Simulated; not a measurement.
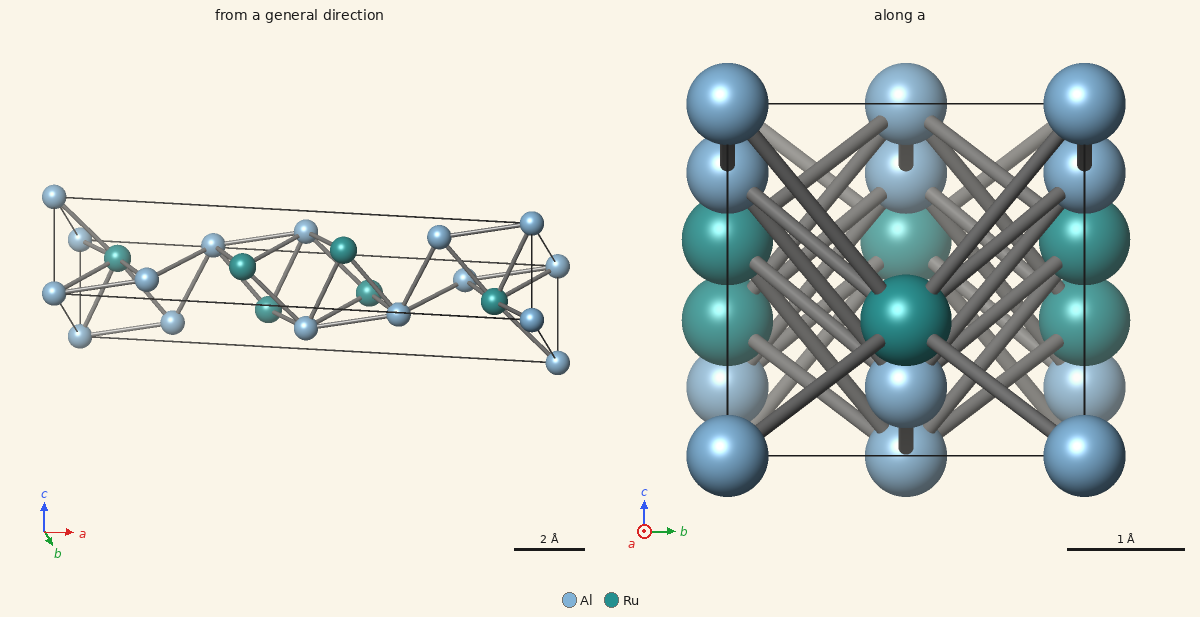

Drawn in the ball-and-stick manner and seen from a general direction and along the a axis. Atoms at the boundary of the conventional unit cell (the box) are drawn once for each face, edge or corner they touch.

Edges and angles: a = 14.46 Å, b = 3.07 Å, c = 3.07 Å, α = 90.00°, β = 99.68°, γ = 90.00°.

Question: What composition does the cell have?

Answer: Al$_{3}$Ru$_{2}$. The cell holds 6 Al, 4 Ru, counting shared atoms by their share.

Question: What are the crystal system and the lattice centring?

Answer: Base-centred monoclinic.

Question: State the space group and its number.

Answer: C2/m (No. 12), with Al on 2a, Al on 4i and Ru on 4i.

Origin of the cell: a structure listed in the Materials Project. Later steps of the study changed the cell or its atoms. The atoms were relaxed in a fixed cell with DFT PBEsol, scalar-relativistic, plane waves, PAW.

Timing: the PBEsol relaxation behind this (10 atoms in its input) took 2.9 min (wall time) on one thread of Intel Xeon Platinum 8259CL (Skylake/Cascade Lake), with a peak memory of 1 GiB. The host was shared, so the time is rough. The program was a development build.
